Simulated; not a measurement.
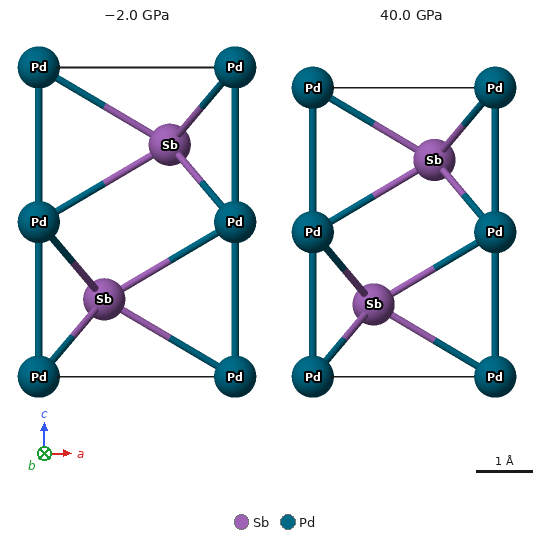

Crystalline SbPd (set up in P6_3/mmc), relaxed (cell and atoms) at several target pressures. The picture shows the first and the last member. The picture is a ball-and-stick view of the cell of the calculation, seen along the b axis.

Computed with an electronic-structure code: DFT PBEsol, scalar-relativistic, plane waves, PAW. (plane-wave cutoff 420 eV; k-point mesh 12 × 12 × 8; occupations gaussian; smearing width 0.1 eV; no spin polarisation; cell and atoms relaxed; force threshold 0.008 eV/Å)

```csv
pressure (GPa),volume (Å³/atom),a (Å),c (Å)
−2.0,20.507,4.111,5.604
0.0,20.157,4.088,5.571
2.0,19.844,4.066,5.543
5.0,19.421,4.037,5.504
10.0,?,?,?
20.0,17.867,3.924,5.360
40.0,16.538,3.819,5.236
```

Q: One row is withheld. What does the calculation give there?

A: Murnaghan's form V = V₀(1 + B′P/B₀)^(−1/B′), with V₀ = 20.157 Å³ from the row at zero pressure, fits the other rows with B₀ = 123 GPa and B′ = 4.65 (largest miss 0.009 Å³). At 10.0 GPa it gives 20.157 × (1 + 4.65 × 10.0/123)^(−1/4.65) = 18.814 Å³ per atom. The calculation gives 18.818 Å³/atom (a = 3.994 Å, c = 5.448 Å). The estimate is 0.004 Å³/atom too low. From the first member to the last: Pd–Sb 2.756 → 2.564 Å, Pd–Pd 2.802 → 2.618 Å.

The whole series:

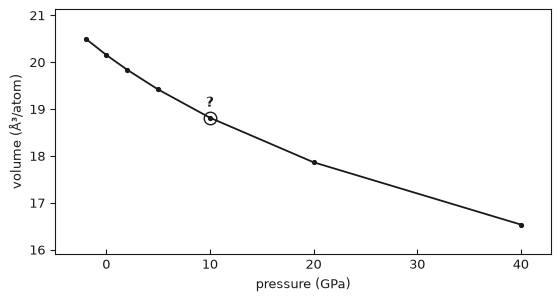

Whether another phase lies lower wasn't checked.

Cost: 7 of the runs behind this (inputs of 4 atoms) needed 55 to 92 s of wall time each (median 66 s), on one thread of Arm Neoverse V1. Of these: PBEsol cell relaxation, 92 s. Launch command: `dft run input.yaml --threads 1 --pin off --max-ram 2560MiB --backend cpu --events-out ev --progress --plain --runs-dir out`. The hosts were shared, so the times are rough. The program was a development build.
